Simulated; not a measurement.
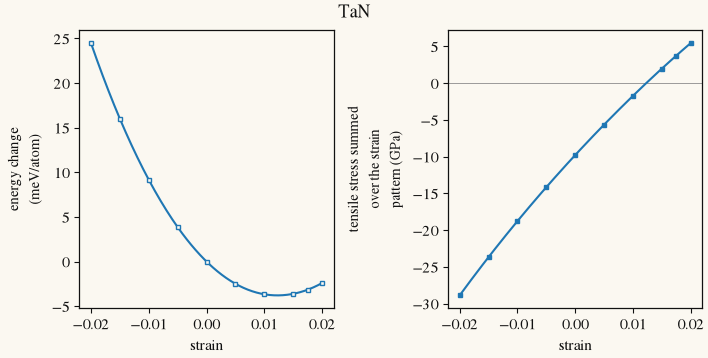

Figure. Energy change and tensile stress summed over the strain pattern against strain for TaN, space group Fm-3m (No. 225).

The energy falls towards positive values, so the start isn't a stationary minimum along this path. The energy change is 24.49 meV/atom at strain −0.0200 and −2.41 meV/atom at 0.0200; the lowest computed point is at strain 0.0100 (−3.67 meV/atom), in a single well. The tensile stress summed over the strain pattern rises from −28.9 GPa at strain −0.0200 to 5.5 GPa at 0.0200, and changes sign near 0.0123. The slope of stress against strain at the start, which at zero pressure is the clamped-ion constant C22, is 851 GPa.

Method: homogeneous strain of a crystal along one Voigt pattern with engineering shear, fractional coordinates fixed, by plane-wave density functional theory with PAW datasets, free energies less that of the undisturbed cell; scalar-relativistic. Level: r2SCAN, no spin polarisation.

wave cutoff 500 eV; k mesh 18×18×18; occupations Gaussian; smearing width 0.15 eV; k shift (0, 0, 0) (mesh steps); start as given; strain pattern (0, 1, 0, 0, 0, 0) (xx yy zz yz xz xy with engineering shear).

The given structure:
```yaml
crystal:
  lattice:
    - [0.00000, 2.17900, 2.17900]
    - [2.17900, 0.00000, 2.17900]
    - [2.17900, 2.17900, 0.00000]
  atoms:
    - { symbol: Ta, position: [0.50000, 0.50000, 0.50000] }
    - { symbol: N, position: [0.00000, 0.00000, 0.00000] }
```

Limits of the calculation: reference crystal is not relaxed.

Time and hardware: 10 of the runs behind this (r2SCAN single point; inputs of 2 atoms) took 13 to 52 s of wall time each (median 44 s), on one thread of Intel Xeon at 2.5 GHz (Skylake/Cascade Lake) or Intel Xeon at 2.7 GHz. Launch command: `dft run input.yaml --threads 1 --pin off --max-ram 2560MiB --backend cpu --events-out ev --progress --plain --runs-dir out`. The hosts were shared with other jobs. The program was a development build.
